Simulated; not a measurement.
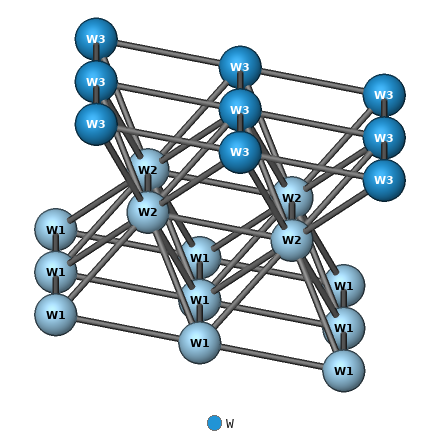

The system is O on a W(100) slab cut from the Fm-3m phase, its upper half relaxed before the scan (3 atoms of substrate and one adsorbate in a 1 × 1 cell); the picture shows it without the atoms that are moved over the map. 
- O is moved over the surface cell; relaxed at each place: the height of the adsorbate's atoms; substrate rigid; the origin of the map has the adsorbate above W3.
- Places are given modulo a cell vector. The map is drawn in real space over the plane of the surface.
- The scan uses a 6 × 6 grid; 10 points were computed and 26 follow by symmetry.
- Energies are in eV, from the lowest grid point.
- With one adsorbate in each 1 × 1 cell, its nearest image is 2.9 Å away, so neighbouring adsorbates interact. The runs have no spin polarisation; a magnetic state may lie lower.
- Method: DFT PBE, scalar-relativistic, plane waves, PAW. Settings: cutoff 420 eV, k-mesh 9×9×1, gaussian smearing 0.1 eV, no spin polarisation.

Range: position of O4 along the first surface vector from 0.000 to 0.833; position of O4 along the second surface vector from 0.000 to 0.833.

> What landscape does the calculation give?

The lowest grid point is at a bridge site between two W atoms, (0/6, 3/6) of the cell vectors; the map holds 2 wells of about this depth. There is a further well near a fourfold hollow over a second-layer W atom, (3/6, 3/6) of the cell vectors (0.44 eV above the lowest at that grid point). The highest grid point, (2/6, 2/6) of the cell vectors [nearest 1 W at 1.84 Å], lies 0.78 eV above the lowest. On the interpolated surface the easiest way out of the lowest well to a well of about the same depth near a bridge site between two W atoms, (3/6, 0/6) of the cell vectors passes a barrier of about 0.68 eV. At the lowest point the adsorbate has 2 W at 1.91 Å as nearest neighbours, at the highest 1 W at 1.84 Å. Its relaxed height above the top atom is 1.27 Å at the lowest and 1.25 Å at the highest point.

```csv
"second ↓, first →",0/6,1/6,2/6,3/6,4/6,5/6
5/6,0.68,0.72,0.63,0.30,0.63,0.72
4/6,0.51,0.63,0.78,0.76,0.78,0.63
3/6,0.00,0.30,0.76,0.44,0.76,0.30
2/6,0.51,0.63,0.78,0.76,0.78,0.63
1/6,0.68,0.72,0.63,0.30,0.63,0.72
0/6,0.67,0.68,0.51,0.00,0.51,0.68
```

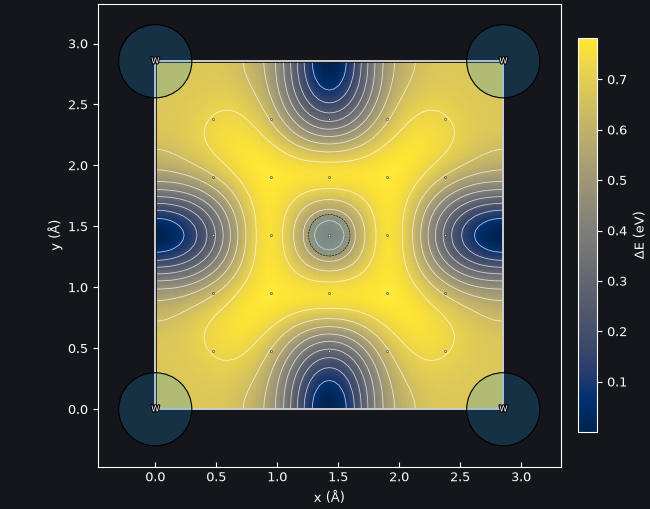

In the figure: a smooth colour map with a few white contour lines, dots at the grid points, labelled circles for the atoms of the top layer and small ones for the second layer, the outline of one cell of the plane. Between grid points the surface is interpolated.

Time for the 10 points that were run: 5.8 min on 1 thread of Arm Neoverse V2 (shared host).

PAW datasets: the set soft_1.
